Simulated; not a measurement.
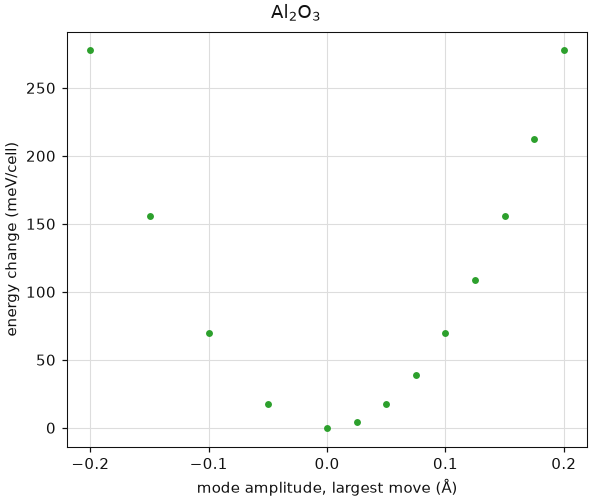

The picture above shows the energy change against mode amplitude for Al₂O₃, space group R-3 (No. 148).

The given structure:
```yaml
crystal:
  lattice:
    - [2.38566, 1.37736, 4.43090]
    - [-2.38566, 1.37736, 4.43090]
    - [0.00000, -2.75473, 4.43090]
  atoms:
    - { symbol: Al, position: [0.00000, 0.00000, 0.00000] }
    - { symbol: Al, position: [0.50000, 0.50000, 0.50000] }
    - { symbol: Al, position: [0.69367, 0.69367, 0.69367] }
    - { symbol: Al, position: [0.30633, 0.30633, 0.30633] }
    - { symbol: O, position: [0.39552, 0.10868, 0.72085] }
    - { symbol: O, position: [0.89132, 0.27915, 0.60448] }
    - { symbol: O, position: [0.27915, 0.60448, 0.89132] }
    - { symbol: O, position: [0.72085, 0.39552, 0.10868] }
    - { symbol: O, position: [0.10868, 0.72085, 0.39552] }
    - { symbol: O, position: [0.60448, 0.89132, 0.27915] }
```

Displacement pattern for amplitude 1 (x, y, z for each atom, in the order of the cell):
| atom | x | y | z |
| --- | --- | --- | --- |
| Al1 | 0.00 | 0.00 | 1.00 |
| Al2 | 0.00 | 0.00 | −0.23 |
| Al3 | 0.00 | 0.00 | −0.54 |
| Al4 | 0.00 | 0.00 | −0.54 |
| O5 | 0.12 | 0.05 | 0.09 |
| O6 | −0.02 | −0.13 | 0.09 |
| O7 | −0.10 | 0.08 | 0.09 |
| O8 | −0.10 | 0.08 | 0.09 |
| O9 | −0.02 | −0.13 | 0.09 |
| O10 | 0.12 | 0.05 | 0.09 |

Computed with an electronic-structure code: a normal mode of the cell frozen into a crystal at growing amplitude, by plane-wave density functional theory with PAW datasets, free energies less that of the undisturbed cell, pressure positive in compression; scalar-relativistic. Level: LDA, no spin polarisation.

wave cutoff 420 eV; k mesh 6×6×6; occupations Gaussian; smearing width 0.05 eV; k shift (0, 0, 0) (mesh steps); start relaxed.

The points at mode amplitude −0.15, −0.05, 0.1 and 0.2 follow from computed ones by symmetry.

From this curve and the settings, what does the calculation give for the force along the mode, pressure and gap on the k mesh at the same points?

The force along the mode falls from 2.77 eV/Å at mode amplitude −0.200 Å to −2.77 eV/Å at 0.200 Å, and changes sign near 0.000 Å. The pressure goes from 1.119 GPa at mode amplitude −0.200 Å to 1.119 GPa at 0.200 Å, not monotonically, with a low of −0.010 GPa at 0.000 Å. The gap on the k mesh stays open and runs from 5.990 eV at mode amplitude −0.200 Å to 5.990 eV at 0.200 Å, with its largest value, 6.177 eV, at 0.000 Å.

```json
{"mode amplitude, largest move (Å)": "-0.200", "force along the mode (eV/Å)": "2.77", "pressure (GPa)": "1.119", "gap on the k mesh (eV)": "5.990"}
{"mode amplitude, largest move (Å)": "-0.150", "force along the mode (eV/Å)": "2.08", "pressure (GPa)": "0.628", "gap on the k mesh (eV)": "6.062"}
{"mode amplitude, largest move (Å)": "-0.100", "force along the mode (eV/Å)": "1.39", "pressure (GPa)": "0.275", "gap on the k mesh (eV)": "6.118"}
{"mode amplitude, largest move (Å)": "-0.050", "force along the mode (eV/Å)": "0.69", "pressure (GPa)": "0.061", "gap on the k mesh (eV)": "6.156"}
{"mode amplitude, largest move (Å)": "0.000", "force along the mode (eV/Å)": "0.00", "pressure (GPa)": "-0.010", "gap on the k mesh (eV)": "6.177"}
{"mode amplitude, largest move (Å)": "0.025", "force along the mode (eV/Å)": "-0.35", "pressure (GPa)": "0.008", "gap on the k mesh (eV)": "6.169"}
{"mode amplitude, largest move (Å)": "0.050", "force along the mode (eV/Å)": "-0.69", "pressure (GPa)": "0.061", "gap on the k mesh (eV)": "6.156"}
{"mode amplitude, largest move (Å)": "0.075", "force along the mode (eV/Å)": "-1.04", "pressure (GPa)": "0.150", "gap on the k mesh (eV)": "6.139"}
{"mode amplitude, largest move (Å)": "0.100", "force along the mode (eV/Å)": "-1.39", "pressure (GPa)": "0.275", "gap on the k mesh (eV)": "6.118"}
{"mode amplitude, largest move (Å)": "0.125", "force along the mode (eV/Å)": "-1.73", "pressure (GPa)": "0.434", "gap on the k mesh (eV)": "6.092"}
{"mode amplitude, largest move (Å)": "0.150", "force along the mode (eV/Å)": "-2.08", "pressure (GPa)": "0.628", "gap on the k mesh (eV)": "6.062"}
{"mode amplitude, largest move (Å)": "0.175", "force along the mode (eV/Å)": "-2.43", "pressure (GPa)": "0.857", "gap on the k mesh (eV)": "6.028"}
{"mode amplitude, largest move (Å)": "0.200", "force along the mode (eV/Å)": "-2.77", "pressure (GPa)": "1.119", "gap on the k mesh (eV)": "5.990"}
```

Run times: 9 of the runs behind this (LDA single point; inputs of 10 atoms) needed 2.8 to 6.7 s of wall time each (median 4.2 s), on 2 threads of virtual AMD Turin (Zen 5). Launch command: `dft run input.yaml --threads 2 --pin off --max-ram 5120MiB --backend cpu --events-out ev --progress --plain --runs-dir out`. The hosts were shared, and the program was a development build.
